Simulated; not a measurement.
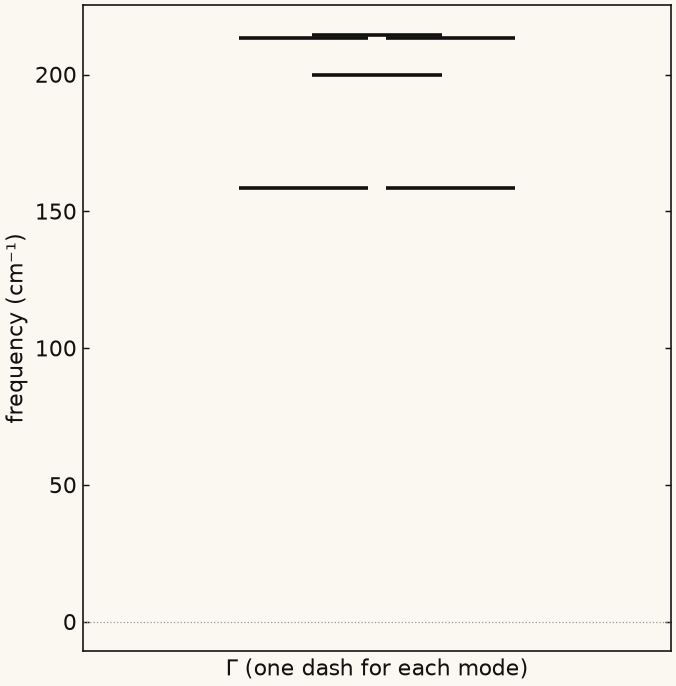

The figure shows the zone-centre optical phonon frequencies (the three acoustic modes are left out).

How it was computed, with an electronic-structure code: harmonic phonon frequencies at the zone centre with atoms at rest in the given cell, without the long-range term of polar modes, the three translations left out, imaginary frequencies are negative; plane waves with PAW datasets, Γ-centred k mesh. Level: PBEsol, no spin polarisation.

### For which of these solids was it computed?
A. PtSe₂, P-3m1 (No. 164), 19.8 Å³/atom
B. Ta₂C, P-3m1 (No. 164), 13.6 Å³/atom
C. Hf₂S, P6_3/mmc (No. 194), 18.9 Å³/atom

A, PtSe₂: modes from 158.4 to 214.6 cm⁻¹. The others give: Ta₂C, modes from 129.1 to 665.7 cm⁻¹; Hf₂S, modes from 73.5 to 322.5 cm⁻¹.

For Hf₂S, limits of the calculation: metal sensitive to the k mesh.

For PtSe₂, limits of the calculation: metal sensitive to the k mesh.

For Ta₂C, limits of the calculation: metal sensitive to the k mesh.

Run times: 3 timed runs behind this (PBEsol phonon) needed 2.9 to 6.2 min of wall time each, on 1 to 2 threads of various Arm Neoverse and Intel Xeon processors. The hosts were shared with other jobs. The program was a development build.
